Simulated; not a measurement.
## What a change does: single-point calculation on Cu3Sn

System: Cu3Sn (Fm-3m, 4 atoms in the cell).
Method of run A: DFT PBE, scalar-relativistic, plane waves, PAW, no spin polarisation.

The structure derives from a Materials Project entry. Text and figures count atoms from 1; the logs count them from 0 in places.

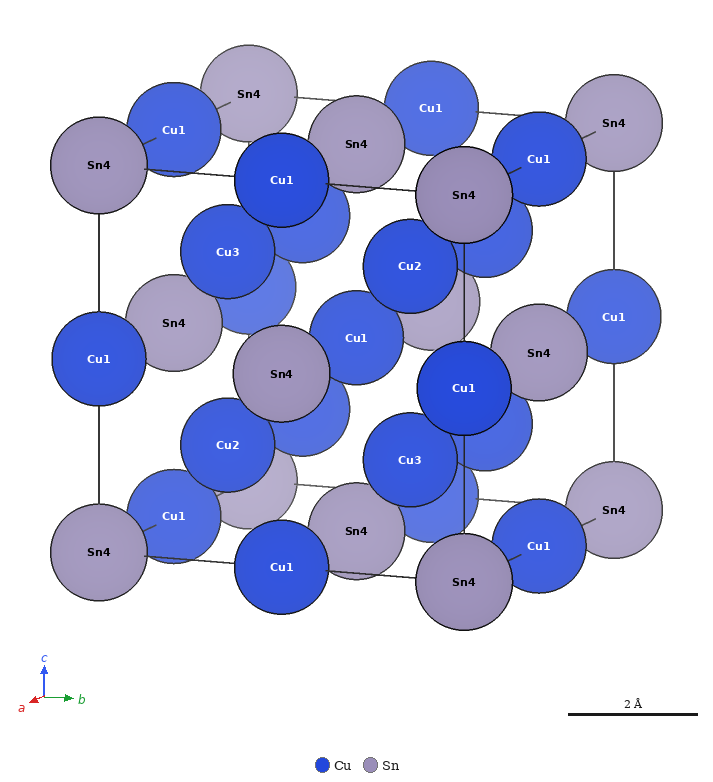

Figure 1. The structure (spheres-only view of the cell 4 times as large as that of the calculation, set on its symmetry axes, seen slightly off an axis; atoms are numbered from 1 in the order of the input). An atom can appear more than once, as a periodic image.

**The input, run A**
```yaml
crystal:
  lattice:
    - [0.0, 3.0830255029, 3.0830255029]
    - [3.0830255029, 0.0, 3.0830255029]
    - [3.0830255029, 3.0830255029, 0.0]
  atoms:
    - { symbol: Cu, position: [0.5, 0.5, 0.5] }
    - { symbol: Cu, position: [0.75, 0.75, 0.75] }
    - { symbol: Cu, position: [0.25, 0.25, 0.25] }
    - { symbol: Sn, position: [0.0, 0.0, 0.0] }
basis:
  ecutwfc: 420
  ecutrho_ratio: 4
kpoints:
  mp_grid: { grid: [10, 10, 10] }
hamiltonian:
  xc: pbe
scf:
  occupations: { method: gaussian, width: 0.05 }
output:
  forces: true
  stress: true
  eigenvalues: true
```

Launched with:
```bash
dft run input.yaml --threads 4 --pin off --max-ram 9216MiB --backend cpu --events-out ev --progress --plain --runs-dir out
```

Hardware: 4 threads of Arm Neoverse V1, 24 GiB of memory available, shared host.

**Output, shortened to warnings, some set-up lines, iterations and results (run A)**
```
Basis set: ecut = 420 eV, 1139 PW (Γ), exchange–correlation on 60×60×60 points (8 copies of the dense FFT grid, shifted against one another)
Symmetry: 48 space group operations
k-points: 47 of 1000
Initial density: superposition of atomic densities (neutral atoms: chi_scale 0, normalization atom), corrected by the library's trained network
[...]
SCF iter   1: F=—  HF=-25899.458486 eV  |F-HF|=—  |Δ(HF+E_count)|=         —  Δρ=3.07e-3  dr2=3.70e-3  ethr=1.77e-3  ⟨swp⟩=6.4  Hψ=7545  notcnv=0  defer=4
SCF iter   2: F=—  HF=-25899.457948 eV  |F-HF|=—  |Δ(HF+E_count)|=   5.39e-4  Δρ=6.68e-4  dr2=1.11e-4  ethr=5.21e-6  ⟨swp⟩=2.0  Hψ=3351  notcnv=0  defer=31
SCF iter   3: F=—  HF=-25899.457971 eV  |F-HF|=—  |Δ(HF+E_count)|=   2.29e-5  Δρ=4.11e-4  dr2=5.49e-5  ethr=1.57e-7  ⟨swp⟩=2.0  Hψ=3481  notcnv=0  defer=4
SCF iter   4: F=—  HF=-25899.457981 eV  |F-HF|=—  |Δ(HF+E_count)|=   9.90e-6  Δρ=5.48e-5  dr2=7.25e-7  ethr=7.73e-8  ⟨swp⟩=2.0  Hψ=2557  notcnv=0  defer=4
SCF iter   5: F=—  HF=-25899.457981 eV  |F-HF|=—  |Δ(HF+E_count)|=   2.48e-8  Δρ=1.99e-5  dr2=1.42e-7  ethr=1.02e-9  ⟨swp⟩=2.0  Hψ=3566  notcnv=0  defer=4
SCF iter   6: F=-25899.457981 eV  HF=-25899.457981 eV  |F-HF|=5.20e-10  |Δ(HF+E_count)|=   2.46e-8  Δρ=1.68e-6  dr2=9.47e-10  ethr=1.41e-10  ⟨swp⟩=6.4  Hψ=7686  notcnv=0
SCF 1 converged in 6 iterations: F = -25899.457981 eV  dr2 = 9.47e-10
SCF converged after 6 iterations
Free energy (F): -25899.457981 eV
Harris-Foulkes:  -25899.457981 eV  (|F-HF|=5.20e-10)
Internal energy: -25899.456578 eV  (E = F + TS)
E sigma→0 (E₀):  -25899.457279 eV
Entropy (-TS):   -0.001403 eV (-0.351 meV/atom)
Fermi energy:    15.769310 eV
--- Per-component energies (eV) ---
  E_band       = -1177.743991
  E_kinetic    = 1087.889225
  E_local      = -13876.503965  (includes V_loc(G=0)·N_el)
  E_nonlocal   = 1149.991768
  E_hartree    = 6319.054774
  E_xc         = -649.180759
  E_vxc        = -440.439308  (∫ρ·V_xc dr)
  E_paw        = -9139.448483  (= ΣΔE_a)
  E_vpaw       = -1736.791791  (= ΣTr[D̂ρ^β])
  E_aug_tail   = 0.000754  (compensation charges beyond the density's cutoff)
  E_ewald      = -10791.259890
  E_smearing   = -0.001403  (= −TS)
  E_closure    = -0.000000  (closes the sum)
  Σ components = -25899.457981   (vs F -25899.457981, Δ=0.00e0)
--- Forces (eV/Å), atoms counted from 1 ---
  atom   1  Cu     0.00000000    -0.00000000    -0.00000000
  atom   2  Cu     0.00000000     0.00000000    -0.00000000
  atom   3  Cu     0.00000000     0.00000000     0.00000000
  atom   4  Sn    -0.00000000     0.00000000    -0.00000000
  max |Σ_I F_I| component: 6.94e-18 eV/Å
--- Stress (GPa, compression-positive) ---
        0.178023      -0.000000       0.000000
        0.000000       0.178023      -0.000000
       -0.000000      -0.000000       0.178023
  P = ⅓ Tr σ = 0.1780 GPa (1.780 kbar)
```

For run B the input was changed thus:
```diff
+  xc_grid: 1
-  mp_grid: { grid: [10, 10, 10] }
+  mp_grid: { grid: [3, 3, 3] }
-  eigenvalues: true
```

What does this change do to the results?

The free energy of run B is 66.8 meV per atom higher, the joint effect of these numerical settings. The pressure goes from 0.18 to −0.03 GPa. The number of SCF iterations is the same. The irreducible k-points go from 47 to 4.

**Output, shortened to warnings, some set-up lines, iterations and results (run B)**
```
Basis set: ecut = 420 eV, 1139 PW (Γ)
Symmetry: 48 space group operations
k-points: 4 of 27
Initial density: superposition of atomic densities (neutral atoms: chi_scale 0, normalization atom), corrected by the library's trained network
[...]
SCF iter   1: F=—  HF=-25899.195684 eV  |F-HF|=—  |Δ(HF+E_count)|=         —  Δρ=6.55e-3  dr2=1.57e-2  ethr=1.77e-3  ⟨swp⟩=6.0  Hψ=561  notcnv=0
SCF iter   2: F=—  HF=-25899.191163 eV  |F-HF|=—  |Δ(HF+E_count)|=   4.52e-3  Δρ=1.51e-3  dr2=1.81e-3  ethr=2.21e-5  ⟨swp⟩=2.0  Hψ=276  notcnv=0  defer=3
SCF iter   3: F=—  HF=-25899.190813 eV  |F-HF|=—  |Δ(HF+E_count)|=   3.50e-4  Δρ=1.18e-3  dr2=3.90e-4  ethr=2.56e-6  ⟨swp⟩=2.0  Hψ=211  notcnv=0  defer=3
SCF iter   4: F=—  HF=-25899.190791 eV  |F-HF|=—  |Δ(HF+E_count)|=   2.22e-5  Δρ=8.46e-5  dr2=2.76e-6  ethr=5.50e-7  ⟨swp⟩=2.5  Hψ=243  notcnv=0  defer=3
SCF iter   5: F=—  HF=-25899.190808 eV  |F-HF|=—  |Δ(HF+E_count)|=   1.76e-5  Δρ=1.92e-5  dr2=2.53e-7  ethr=3.89e-9  ⟨swp⟩=2.2  Hψ=275  notcnv=0  defer=3
SCF iter   6: F=-25899.190808 eV  HF=-25899.190808 eV  |F-HF|=2.92e-9  |Δ(HF+E_count)|=   1.26e-7  Δρ=4.55e-6  dr2=6.35e-9  ethr=1.41e-10  ⟨swp⟩=4.8  Hψ=606  notcnv=0
SCF 1 converged in 6 iterations: F = -25899.190808 eV  dr2 = 6.35e-9
SCF converged after 6 iterations
Free energy (F): -25899.190808 eV
Harris-Foulkes:  -25899.190808 eV  (|F-HF|=2.92e-9)
Internal energy: -25899.188399 eV  (E = F + TS)
E sigma→0 (E₀):  -25899.189604 eV
Entropy (-TS):   -0.002409 eV (-0.602 meV/atom)
Fermi energy:    16.452672 eV
--- Per-component energies (eV) ---
  E_band       = -1180.098172
  E_kinetic    = 1087.562147
  E_local      = -13872.115467  (includes V_loc(G=0)·N_el)
  E_nonlocal   = 1148.625541
  E_hartree    = 6315.426305
  E_xc         = -649.233303
  E_vxc        = -440.505488  (∫ρ·V_xc dr)
  E_paw        = -9138.194485  (= ΣΔE_a)
  E_vpaw       = -1734.512400  (= ΣTr[D̂ρ^β])
  E_aug_tail   = 0.000754  (compensation charges beyond the density's cutoff)
  E_ewald      = -10791.259890
  E_smearing   = -0.002409  (= −TS)
  E_closure    = 0.000000  (closes the sum)
  Σ components = -25899.190808   (vs F -25899.190808, Δ=0.00e0)
--- Forces (eV/Å), atoms counted from 1 ---
  atom   1  Cu     0.00000000    -0.00000000     0.00000000
  atom   2  Cu     0.00000000     0.00000000     0.00000000
  atom   3  Cu     0.00000000     0.00000000     0.00000000
  atom   4  Sn    -0.00000000     0.00000000     0.00000000
  max |Σ_I F_I| component: 3.70e-17 eV/Å
--- Stress (GPa, compression-positive) ---
       -0.031263      -0.000000      -0.000000
       -0.000000      -0.031263      -0.000000
       -0.000000       0.000000      -0.031263
  P = ⅓ Tr σ = -0.0313 GPa (-0.313 kbar)
```

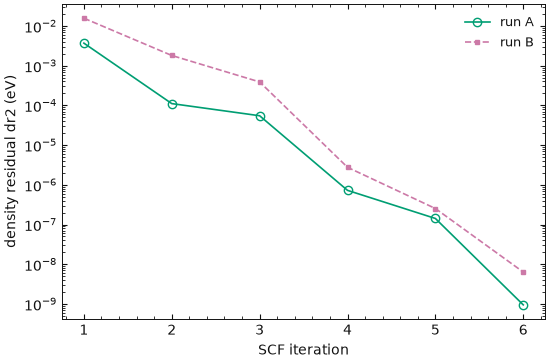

Figure 2. Convergence of the two runs: density residual dr2 against the SCF iteration. Run A takes 6 iterations in all, and run B takes 6.

**The two runs side by side**

```tsv
quantity	run A	run B
outcome	converged	converged
free energy per atom (eV)	−6474.8645	−6474.7977
energy per atom, smearing taken to zero (eV)	−6474.8643	−6474.7974
gap on the mesh (eV)	0.00	–
pressure (GPa)	0.18	−0.03
largest force (eV/Å)	0.000	0.000
SCF iterations	6	6
irreducible k-points	47	4
plane waves at Γ	1139	1139
```

For run B: These settings are looser than, or depart from, a standard set-up, so the numbers are not reference values for this system.

Of two timed runs behind this (inputs of 4 atoms), the shorter took 0.42 s of wall time and the longer 1.7 s, on 4 threads of Arm Neoverse V1. Among them: PBE single point, 1.7 s. The machines were shared, and the program was a development build.
